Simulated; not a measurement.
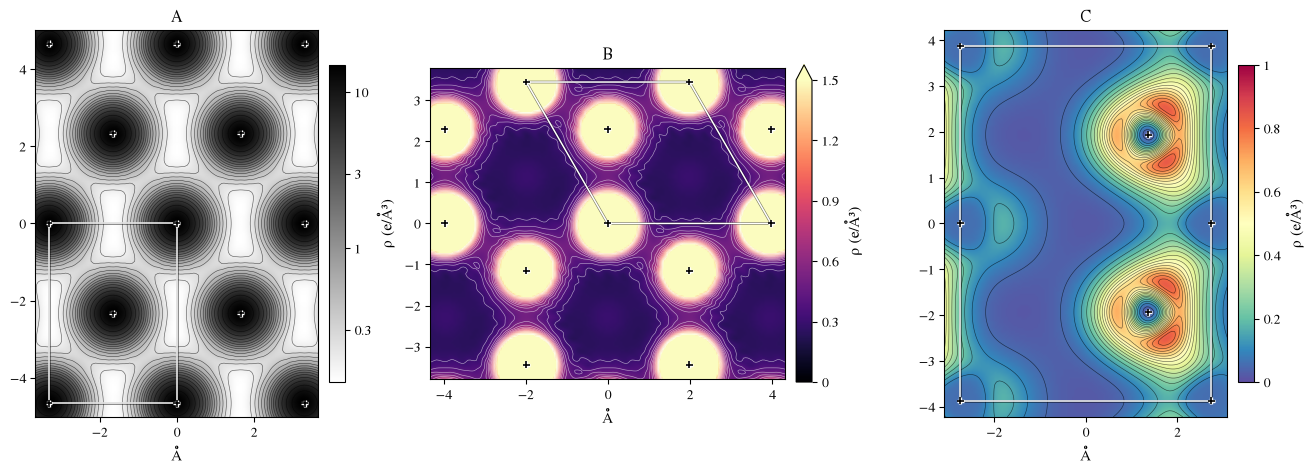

The valence electron density of 3 systems, each on a plane through atoms (crosses mark nuclei in the plane).

Computed with an electronic-structure code, DFT r2SCAN, scalar-relativistic, plane waves, PAW.

System 1: AlP, the (110) plane of the conventional cell. Space group F-43m.

System 2: Au, the (001) plane of the conventional cell. Space group Fmmm; a structure from a database of computed crystals, not necessarily the ambient phase; changed on purpose from its base cell (strain +0.0100 x Voigt [0, 0, 0, 0, 1, 0], atoms carried along); computed pressure about −5 GPa in this cell; computed without spin polarisation.

System 3: Ni2Ge, the (001) plane of the conventional cell. Space group P6₃/mmc; a cell that goes back to a database of computed crystals (as listed there, or changed since), not necessarily the ambient phase; computed without spin polarisation.

```
CELL_PARAMETERS angstrom
3.97814 0.00000 0.00000
-1.98907 3.44517 0.00000
0.00000 0.00000 5.03738
ATOMIC_POSITIONS crystal
Ni 0.66667 0.33333 0.25000
Ni 0.33333 0.66667 0.75000
Ni 0.00000 0.00000 0.00000
Ni 0.00000 0.00000 0.50000
Ge 0.66667 0.33333 0.75000
Ge 0.33333 0.66667 0.25000
```

Q: Which map belongs to which system?

A: Panel A is system 2, Au: the plane holds Au. Au–Au (2.86 Å): ρ at the midpoint is about 0.28 e/Å³. Panel B is system 3, Ni2Ge: the plane holds Ni and Ge. Ni–Ge (2.30 Å): ρ at the midpoint is about 0.51 e/Å³. Panel C is system 1, AlP: the plane holds Al and P. Al–P (2.37 Å): the density is about 0.52 e/Å³ at the midpoint.

Wall-clock times: r2SCAN single point, 38 s on one thread of AMD EPYC 7R43 (Zen 3); r2SCAN cell relaxation (2 runs, 2 to 6 atoms), 7.1 s to 3.4 min each on 1 to 2 threads of Intel Xeon Platinum 8259CL (Skylake/Cascade Lake). Launch command of the longest: `dft run input.yaml --threads 1 --pin off --max-ram 2560MiB --backend cpu --events-out ev --progress --plain --runs-dir out`. The times give a sense of scale, and aren't a controlled comparison. The hosts were shared, and the program was a development build.
